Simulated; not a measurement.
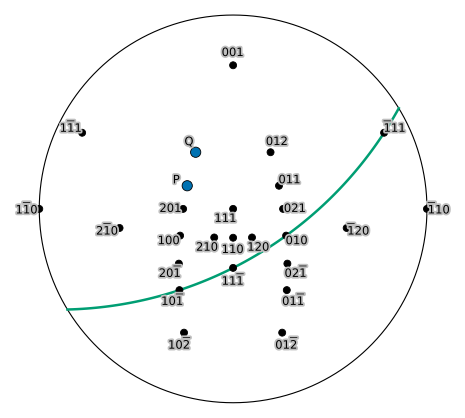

Stereographic projection of plane normals (upper hemisphere) centred on (1 1 1). Crystal: AlP, the input geometry of an electronic-structure calculation (not necessarily at equilibrium). Symmetry computed with spglib at a tolerance of 0.002 Å; standard conventional cell.

a = 3.867 Å, b = 3.867 Å, c = 6.352 Å, α = 90.00°, β = 90.00°, γ = 120.00°.

### Index the poles marked P, Q.

P is (1 0 1), in four indices (1 0 −1 1), 29.7° from the centre; Q is (1 0 2), in four indices (1 0 −1 2), 38.6° from the centre.

### Which zone does the coloured great circle trace?

The zone [1 0 1]: its poles satisfy h + l = 0.

### What is the angle between the normals of (2 1 0) and (1 0 0), and what are their d_hkl = 1/|g|?

19.1°; d = 1.266 Å and 3.349 Å.

Run time: the HSE06 single point behind this (4 atoms in its input) took 20 s of wall time on 4 threads of Arm Neoverse N1, with a peak memory of 1.1 GiB. The host was shared with other jobs. The program was a development build.
